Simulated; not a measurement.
# A series of single points on BP

System: BP (R3m, 8 atoms in the cell).
Method: DFT r2SCAN, scalar-relativistic, plane waves, PAW, no spin polarisation.

The 7 runs differ only in the geometry, by a shift of atoms along one path in a fixed cell. The shift s is measured from run 4: P5 moves along the Cartesian direction (0.58, 0.58, 0.58). The structure derives from an entry of the Crystallography Open Database.

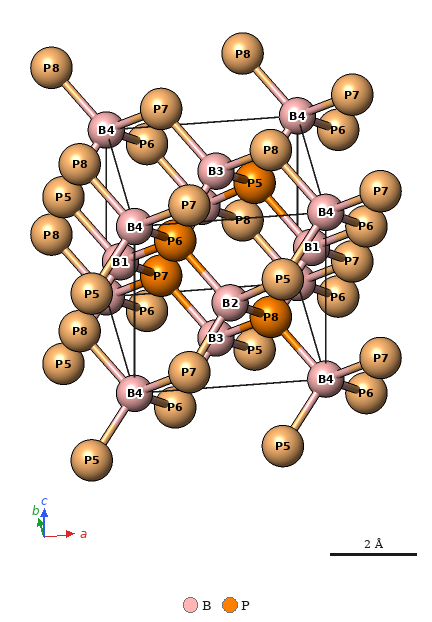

Figure 1. The structure of run 4 (ball-and-stick view of the cell of the calculation, seen at an oblique angle; neighbours outside the cell are drawn fainter; atoms are numbered from 1 in the order of the input). An atom can appear more than once, as a periodic image.

## Input of run 4
```yaml
crystal:
  lattice:
    - [4.538, 0.0, 0.0]
    - [0.0, -4.538, 0.0]
    - [0.0, 0.0, -4.538]
  atoms:
    - { symbol: B, position: [0.0, 0.5, 0.5] }
    - { symbol: B, position: [0.5, 0.0, 0.5] }
    - { symbol: B, position: [0.5, 0.5, 0.0] }
    - { symbol: B, position: [0.0, 0.0, 0.0] }
    - { symbol: P, position: [0.7404580718, 0.7595419282, 0.7595419282] }
    - { symbol: P, position: [0.25, 0.25, 0.75] }
    - { symbol: P, position: [0.25, 0.75, 0.25] }
    - { symbol: P, position: [0.75, 0.25, 0.25] }
basis:
  ecutwfc: 500
kpoints:
  mp_grid: { grid: [6, 6, 6] }
hamiltonian:
  xc: r2scan
scf:
  occupations: { method: gaussian, width: 0.05 }
output:
  forces: true
  stress: true
  eigenvalues: true
```

Command:
```bash
dft run input.yaml --threads 2 --pin off --max-ram 5120MiB --backend cpu --events-out ev --progress --plain --runs-dir out
```

Run 2 differs from it as follows:
```diff
-    - { symbol: P, position: [0.7404580718, 0.7595419282, 0.7595419282] }
+    - { symbol: P, position: [0.7213742154, 0.7786257846, 0.7786257846] }
```

## Results, with one run withheld

| run | shift s of P5 (Å) | free energy per atom, from the lowest run given (meV) | pressure (GPa) | gap on the mesh (eV) | force along the path (eV/Å) |
| --- | --- | --- | --- | --- | --- |
| 1 | −0.2250 | 96.82 | 1.48 | 0.82 | 4.872 |
| 2 | −0.1500 | ? | ? | ? | ? |
| 3 | −0.0750 | 21.68 | 0.33 | 0.82 | 2.966 |
| 4 | 0.0000 | 0.00 | −0.03 | 1.16 | 1.615 |
| 5 | 0.1500 | 0.93 | 0.00 | 1.31 | −1.913 |
| 6 | 0.3000 | 80.96 | 1.56 | 1.02 | −6.940 |
| 7 | 0.3375 | 117.18 | 2.28 | 0.96 | −8.541 |

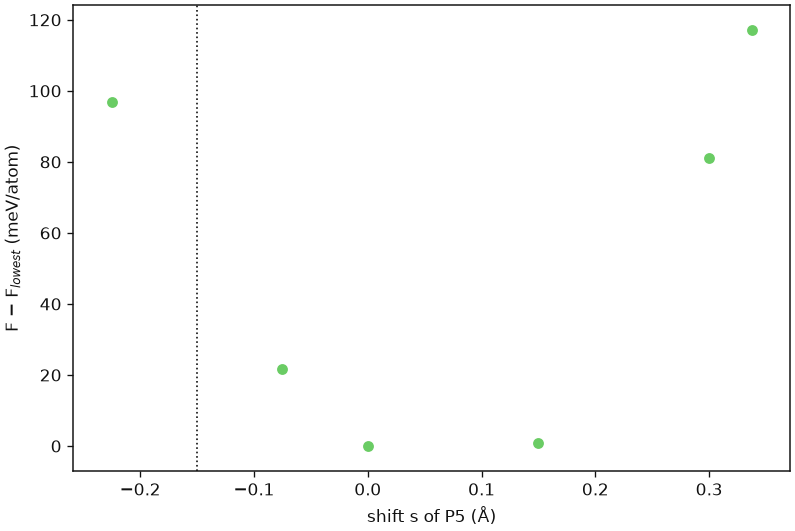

Figure 2. Free energy per atom of the runs given; the dotted line marks run 2.

Estimate the energy of run 2 from the others.

A cubic polynomial in the coordinate, fitted to the 6 runs given, misses them by at most 0.50 meV per atom. With x = s − 0.0813, it reads F = −8.1579 + 19.029 x + 1534.1 x² + 1154.6 x³ (meV per atom). At run 2 it gives 55.23 meV per atom, and the run itself gives 54.78. The slope of the fit gives a force −dF/ds of 4.043 eV/Å along the path (summed over the atoms that move), and the printed forces give 4.052 eV/Å. The fit has its minimum at s = 0.0751 Å. The gap on the mesh lies between 0.64 eV (run 2) and 1.31 eV (run 5); run 2 has 0.64 eV. These are gaps of this functional on this mesh, which can miss the band edges; they aren't the measured gap.

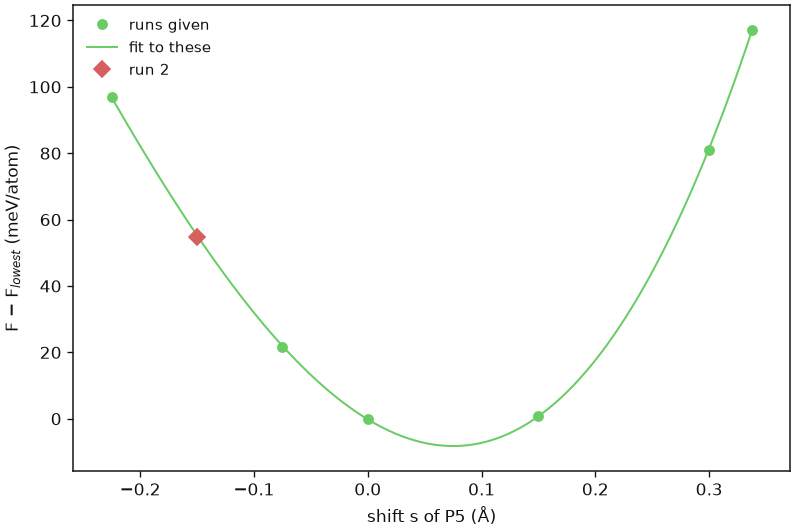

Figure 3. The fit and the withheld run.

## Output, shortened to warnings, some set-up lines, iterations and results (run 2)
```
Basis set: ecut = 500 eV, 2373 PW (Γ), exchange–correlation on 144×144×144 points (64 copies of the dense FFT grid, shifted against one another)
Symmetry: 6 space group operations
k-points: 32 of 216 (time reversal used)
Initial density: superposition of atomic densities (neutral atoms: chi_scale 0, normalization atom), corrected by the library's trained network
[...]
SCF iter   1: F=—  HF=-3666.108014 eV  |F-HF|=—  |Δ(HF+E_count)|=         —  Δρ=4.60e-3  dr2=1.57e-2  dr2_τ=5.28e-1  ethr=1.77e-3  ⟨swp⟩=7.3  Hψ=4706  notcnv=0  defer=7
SCF iter   2: F=—  HF=-3666.248578 eV  |F-HF|=—  |Δ(HF+E_count)|=   1.41e-1  Δρ=3.36e-3  dr2=5.89e-3  dr2_τ=1.37e-4  ethr=4.90e-5  ⟨swp⟩=2.5  Hψ=1734  notcnv=0  defer=95
SCF iter   3: F=—  HF=-3666.248627 eV  |F-HF|=—  |Δ(HF+E_count)|=   4.92e-5  Δρ=3.29e-4  dr2=9.98e-5  dr2_τ=7.95e-5  ethr=1.84e-5  ⟨swp⟩=2.3  Hψ=1189  notcnv=0  defer=63
SCF iter   4: F=—  HF=-3666.248660 eV  |F-HF|=—  |Δ(HF+E_count)|=   3.24e-5  Δρ=1.27e-4  dr2=8.83e-6  dr2_τ=3.69e-6  ethr=3.12e-7  ⟨swp⟩=2.1  Hψ=1061  notcnv=0  defer=63
SCF iter   5: F=—  HF=-3666.248664 eV  |F-HF|=—  |Δ(HF+E_count)|=   4.43e-6  Δρ=2.67e-5  dr2=4.78e-7  dr2_τ=3.07e-8  ethr=2.76e-8  ⟨swp⟩=2.0  Hψ=1178  notcnv=0  defer=63
SCF iter   6: F=-3666.248664 eV  HF=-3666.248664 eV  |F-HF|=9.69e-9  |Δ(HF+E_count)|=   2.79e-7  Δρ=5.21e-6  dr2=2.07e-8  dr2_τ=1.19e-9  ethr=3.13e-10  ⟨swp⟩=10.8  Hψ=3865  …
SCF 1 converged in 6 iterations: F = -3666.248664 eV  dr2 = 2.07e-8
SCF converged after 6 iterations
Free energy (F): -3666.248664 eV
Harris-Foulkes:  -3666.248664 eV  (|F-HF|=9.69e-9)
Internal energy: -3666.248664 eV  (E = F + TS)
E sigma→0 (E₀):  -3666.248664 eV
Fermi energy:    9.999364 eV
--- Per-component energies (eV) ---
  E_band       = 75.944988
  E_kinetic    = 486.256835
  E_local      = -270.350865  (includes V_loc(G=0)·N_el)
  E_nonlocal   = 176.885526
  E_hartree    = 69.213639
  E_xc         = -364.362922
  E_vxc        = -432.519274  (∫ρ·V_xc dr)
  E_paw        = -2623.372934  (= ΣΔE_a)
  E_vpaw       = -42.512776  (= ΣTr[D̂ρ^β])
  E_aug_tail   = -0.000004  (compensation charges beyond the density's cutoff)
  E_vtau       = 19.758262  (kinetic-family band-sum trace: ∫τ·v_τ [+ j·A + Jᵃ·Aᵃ] dr)
  E_ewald      = -1140.080803
  E_core_change = -0.437137  (= ΣΔE_core)
  E_smearing   = -0.000000  (= −TS)
  E_closure    = 0.000000  (closes the sum)
  Σ components = -3666.248664   (vs F -3666.248664, Δ=0.00e0)
--- Forces (eV/Å), atoms counted from 1 ---
  atom   1  B     -0.71842847    -0.71842847    -0.71842847
  atom   2  B     -0.61027003    -0.61027003     0.15122373
  atom   3  B     -0.61027003     0.15122373    -0.61027003
  atom   4  B      0.15122373    -0.61027003    -0.61027003
  atom   5  P      2.33947035     2.33947035     2.33947035
  atom   6  P     -0.46921941    -0.46921941     0.38671767
  atom   7  P     -0.46921941     0.38671767    -0.46921941
  atom   8  P      0.38671767    -0.46921941    -0.46921941
  max |Σ_I F_I| component: 4.40e-6 eV/Å
--- Stress (GPa, compression-positive) ---
        0.850966      -0.929531      -0.929531
       -0.929531       0.850966      -0.929531
       -0.929531      -0.929531       0.850966
  P = ⅓ Tr σ = 0.8510 GPa (8.510 kbar)
```

Run times: 7 timed runs behind this (r2SCAN single point; inputs of 8 atoms) took 15 to 16 s of wall time each (median 15 s), on 2 threads of Intel Xeon at 2.5 GHz (Skylake/Cascade Lake). The hosts were shared, so the times are rough. The program was a development build.
